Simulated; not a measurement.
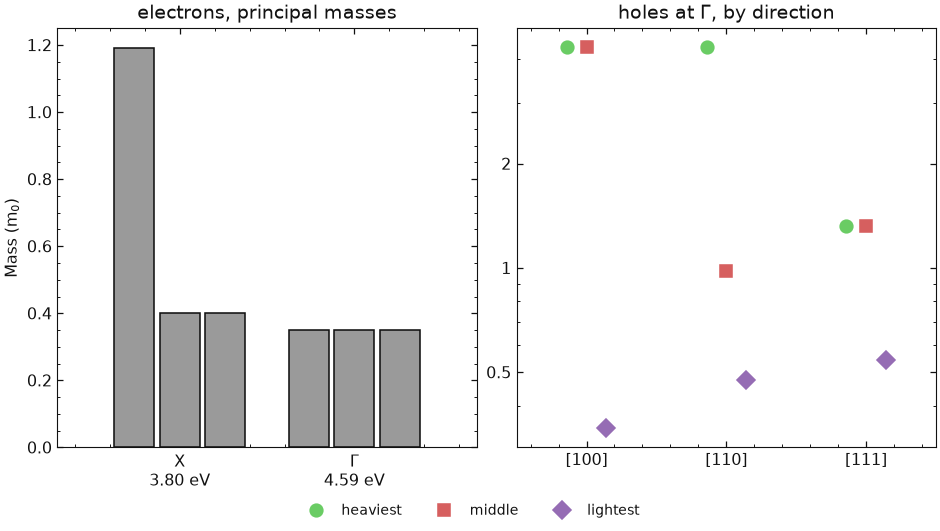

Effective masses at the band extrema of rocksalt SrO, space group Fm-3m, 2 atoms in the primitive cell, in a cell relaxed beforehand (cubic a = 5.161 Å), in units of the free-electron mass, from finite differences of the levels. Left, the three principal masses of each conduction valley, with its energy above the valence top; right, the masses of the bands that meet at the valence top.

Computed with an electronic-structure code: r2SCAN, built-in PAW set, no spin polarisation, no spin-orbit coupling, 8×8×8 k mesh, 500 eV cutoff, fixed occupations.

> What are the masses of the lowest valley?

It lies at X, 3.80 eV above the valence top, with one mass of 1.19 and two of 0.401. Its 3 equivalent valleys give a density-of-states mass N^(2/3) (m1 m2 m3)^(1/3) = 1.2, and averaged over them a conductivity mass 3/(1/m1 + 1/m2 + 1/m3) = 0.515.

> How do the hole masses depend on direction?

Along [100] 4.34, 4.34 and 0.344; along [110] 4.34, 0.978 and 0.473; along [111] 1.32, 1.32 and 0.541.

Not shown: another valence maximum at X, 0.081 eV under the top.

| valley | energy (eV) | valleys | m1 | m2 | m3 |
| --- | --- | --- | --- | --- | --- |
| X | 3.80 | 3 | 1.19 | 0.401 | 0.401 |
| Γ | 4.59 | 1 | 0.35 | 0.35 | 0.35 |

The PAW data sets were made with another functional. LDA, GGA and most meta-GGA functionals understate gaps. Without spin-orbit coupling the bands that meet at the top aren't the heavy and light holes of experiment. An understated gap makes light masses too light.

A run of the calculation behind this (2 atoms in its input) needed 4.4 s (wall time) on one thread of Arm Neoverse V2, with a peak memory of 0.31 GiB. Command: `dft run input.yaml --threads 1 --pin off --max-ram 3072MiB --backend cpu --events-out ev --progress --plain --runs-dir out`. The host was shared, and the program was a development build.
